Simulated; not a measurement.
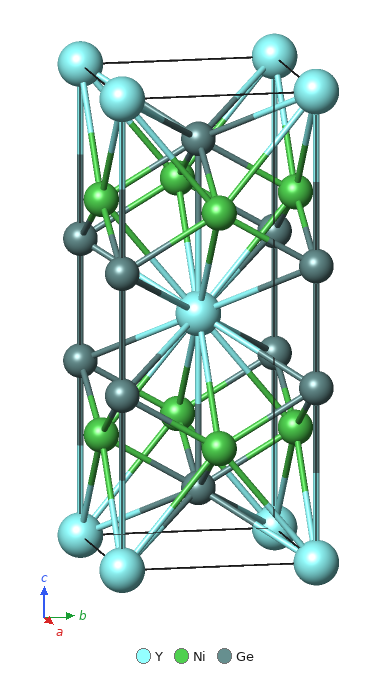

Drawn in the ball-and-stick manner and seen slightly off an axis. The conventional unit cell is outlined; an atom on or near a face, edge or corner is repeated at each equivalent position. Cell: a = 4.04 Å, b = 4.04 Å, c = 9.74 Å, α = 90.00°, β = 90.00°, γ = 90.00°.

The model was built from a structure listed in the Materials Project. Earlier steps of the study may have refined or changed the cell and positions. An electronic-structure calculation with the program was run on it.

Summary of the structure:

It has the composition YNi$_{2}$Ge$_{2}$. It belongs to space group I4/mmm (No. 139) and has a body-centred tetragonal lattice. It adopts the structure known as ThCr₂Si₂ type. The cell comprises 2 formula units: 2 Y, 4 Ni, 4 Ge. Y bonds to ten Ge and eight Ni (about 3.1 to 3.6 Å to Ge, 3.2 Å to Ni). About every Ge there are five Y, four Ni and one Ge (about 3.1 to 3.6 Å to Y, 2.3 Å to Ni, 2.5 Å to Ge). The bonds build a three-dimensional framework.

The calculation used DFT r2SCAN, scalar-relativistic, plane waves, PAW, with plane waves to 500 eV, k-points about 0.18 Å⁻¹ apart, Gaussian smearing of 0.1 eV, no spin polarisation (a spin-restricted run, not always the ground state).

Classify it as metallic or gapped, with the value.

No gap: in this calculation bands cross the Fermi level.

Predict the Bader charges.

Y +1.74 e; Ni -0.36 e; Ge -0.51 e.

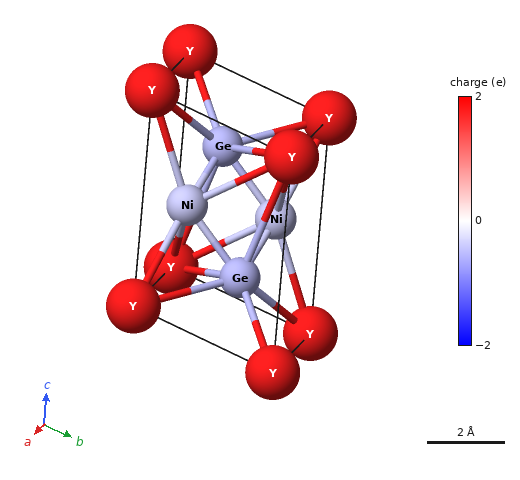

The atoms coloured by those charges. The run's cell of 5 atoms is drawn in a reduced setting, so axes and origin can differ from the first picture.

Has the structure come to rest?

Yes. All forces vanish to within 0.01 eV/Å. The pressure is 0.0 GPa, close to zero.

Timing: the r2SCAN single point behind this (5 atoms in its input) took 4.5 min on one thread (processor not recorded). The program was a development build.
